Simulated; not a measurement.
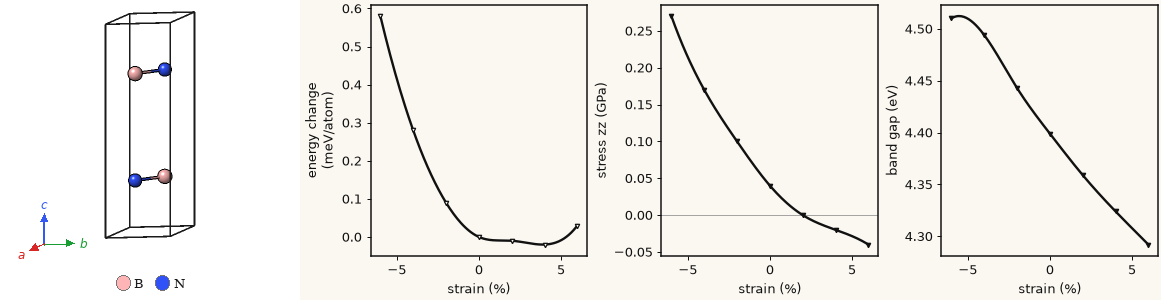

The figure shows the energy change, stress zz and band gap against strain for BN, space group P6_3/mmc (No. 194). The cell is drawn beside the plot.

Cell as given: a = 2.512 Å, b = 2.512 Å, c = 8.343 Å, α = 90.00°, β = 90.00°, γ = 120.00°; 4 atoms.

Computed with an electronic-structure code: energy, stress and cell of a relaxed crystal along a series of strains, atoms and what the cell freedom names relaxed within the symmetry; stress is positive in compression; plane waves with PAW datasets, Γ-centred k mesh; energies extrapolated to zero smearing. Level: PBE, no spin polarisation.

- wave cutoff: 420 eV
- k mesh: 12×12×4
- occupations: Gaussian
- smearing width: 0.02 eV
- strain kind: stretch along c with a and b held
- cell freedom: cell held, only c stretched

The numbers behind the figure:

| strain (%) | energy change (meV/atom) | stress zz (GPa) | band gap (eV) |
| --- | --- | --- | --- |
| −6 | 0.58 | 0.27 | 4.510 |
| −4 | 0.28 | 0.17 | 4.494 |
| −2 | 0.09 | 0.10 | 4.443 |
| 0 | 0.00 | 0.04 | 4.399 |
| 2 | −0.01 | 0.00 | 4.359 |
| 4 | −0.02 | −0.02 | 4.324 |
| 6 | 0.03 | −0.04 | 4.292 |

Caveats: weakly bound, no dispersion correction.

Timing: 7 timed runs behind this (PBE single point; inputs of 4 atoms) took 0.88 to 5.5 s of wall time each (median 4.2 s), on one thread of Intel Xeon 6975P-C (Granite Rapids) or Intel Xeon at 2.5 GHz (Skylake/Cascade Lake). The hosts were shared, so the times are rough. The program was a development build.
